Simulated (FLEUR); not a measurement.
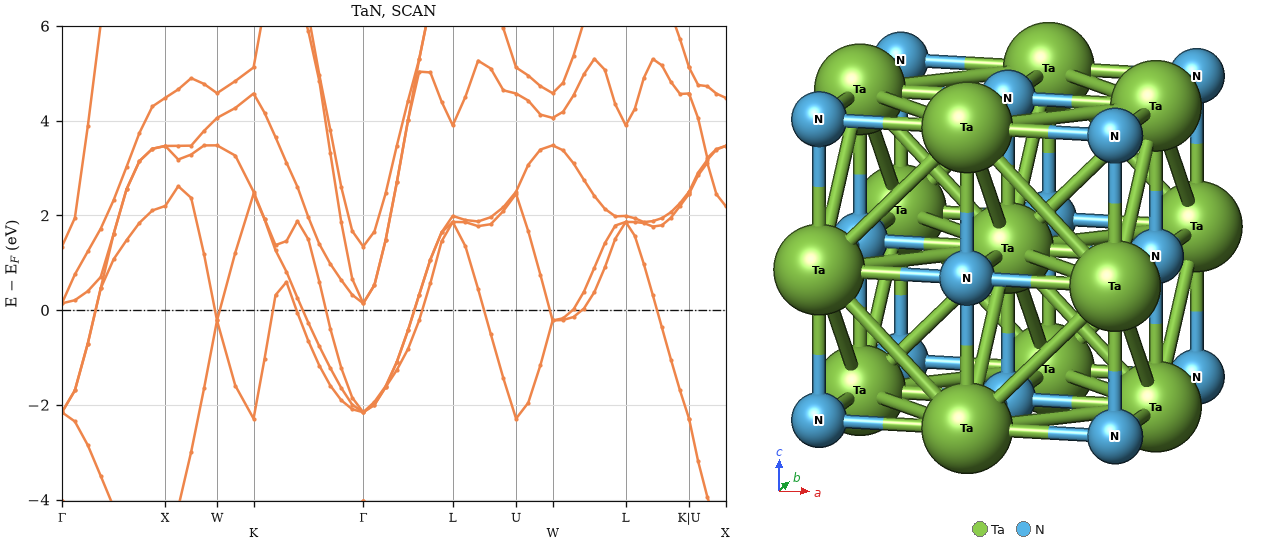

Band structure, beside the structure. Energies are counted from the Fermi level. The path has few k points, so lines between them are rough.

System: rocksalt TaN, space group Fm-3m, 2 atoms in the primitive cell.

```
Ta N
1.0
     0.00000    2.21132    2.21132
     2.21132    0.00000    2.21132
     2.21132    2.21132    0.00000
Ta N
1 1
Cartesian
  2.2113 2.2113 2.2113
  0.0000 0.0000 0.0000
```

Computed with FLEUR: SCAN, all-electron, no spin polarisation, no spin-orbit coupling, 10×10×10 k mesh, Fermi-Dirac smearing of 0.05 eV.

> Does this material conduct, going by its bands?

A metal: bands cross the Fermi level along this path.

The meta-GGA is that of a development version, with a GGA for the radial functions and cores and without core tails. Spin-orbit coupling is left out, which matters for Ta. The usual form of TaN is the ε phase (P-62m). Bands are joined in order of energy, so crossings between the computed points show as kinks or gaps.

Cost: the SCAN band structure behind this (2 atoms in its input) took 57 s of wall time on one thread of Arm Neoverse V1. Launch command: `inpgen -f crystal.txt -profile fastHighL; fleur_MPI; fleur_MPI (bands)`. The host was shared with other jobs.
